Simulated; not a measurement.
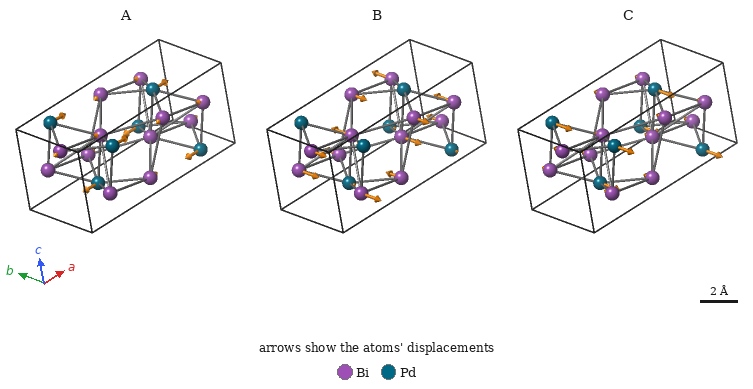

Modes of a crystal of Bi2Pd, space group C2/m (No. 12), at the zone centre. The orange arrows give the relative displacements of the atoms. Style: ball-and-stick. Shown: the conventional cell (2 times the calculation's cell), from a free direction. Lengths and directions refer to the drawn axes.

Theory: DFT PBEsol, scalar-relativistic, plane waves, PAW.

The frequencies depend somewhat on the k-mesh and the smearing.

Q: Give the symmetry species and the selection rules of each.

A: A is A_g, Raman-active by symmetry (114 cm⁻¹). B is B_g, Raman-active by symmetry (68 cm⁻¹). C is A_u, infrared-active by symmetry (131 cm⁻¹). The crystal has a centre of inversion, so no mode is both. In a metal the free carriers screen the infrared response.

Cost: the PBEsol phonon run behind this took 20 min of wall time on 2 threads of Arm Neoverse V1, with a peak memory of 4.4 GiB. The host was shared, and the program was a development build.
